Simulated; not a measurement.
Read the following structure.

```
Al Ru
1.0
     4.70672    0.00000    0.00000
     0.00000    7.97901    0.00000
     0.00000    0.00000    8.78291
Al Ru
16 8
Cartesian
  3.5300 4.6202 6.5872
  3.5300 7.3483 6.5872
  2.3534 5.3536 4.3915
  2.3534 2.6255 4.3915
  3.5300 0.6307 2.1957
  3.5300 3.3588 2.1957
  2.3534 1.3640 0.0000
  2.3534 6.6150 0.0000
  1.1767 4.6202 2.1957
  1.1767 7.3483 2.1957
  0.0000 5.3536 0.0000
  0.0000 2.6255 0.0000
  1.1767 0.6307 6.5872
  1.1767 3.3588 6.5872
  0.0000 1.3640 4.3915
  0.0000 6.6150 4.3915
  3.5300 1.9948 6.5872
  2.3534 0.0000 4.3915
  3.5300 5.9843 2.1957
  2.3534 3.9895 0.0000
  1.1767 1.9948 2.1957
  0.0000 0.0000 0.0000
  1.1767 5.9843 6.5872
  0.0000 3.9895 4.3915
```

Q: Work out the structure from the coordinates.

A: Its composition is Al2Ru. The space group is Fddd (No. 70); the lattice is face-centred orthorhombic. It has 24 atoms to the cell (16 Al, 8 Ru). Each Al has five Al and five Ru (2.60 to 2.73 Å to Al, 2.57 to 2.72 Å to Ru). Ru is linked to ten Al at 2.57 to 2.72 Å. Some metal-metal contacts may not be counted. The bonds build a three-dimensional framework.

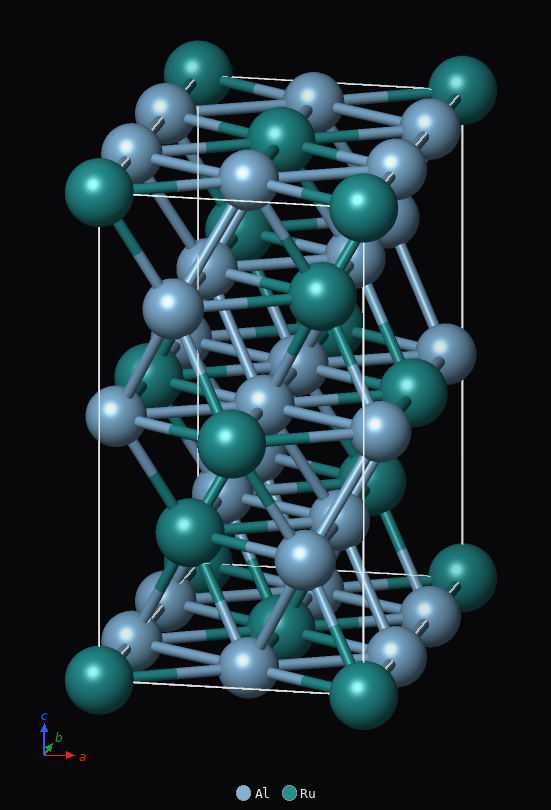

Ball-and-stick representation of a periodic structure, projected slightly off an axis. The parallelepiped is the conventional unit cell. Colours: aluminium light blue, ruthenium teal.

Origin of the cell: a structure listed in the Materials Project. It was relaxed with DFT r2SCAN, scalar-relativistic, plane waves, PAW.

Run time: a run of the r2SCAN cell relaxation behind this (6 atoms in its input) took 75 s of wall time on one thread of Intel Xeon 6975P-C (Granite Rapids), with a peak memory of 0.95 GiB. The command was `dft run input.yaml --threads 1 --pin off --max-ram 2560MiB --backend cpu --events-out ev --progress --plain --runs-dir out`. The host was shared, and the program was a development build.
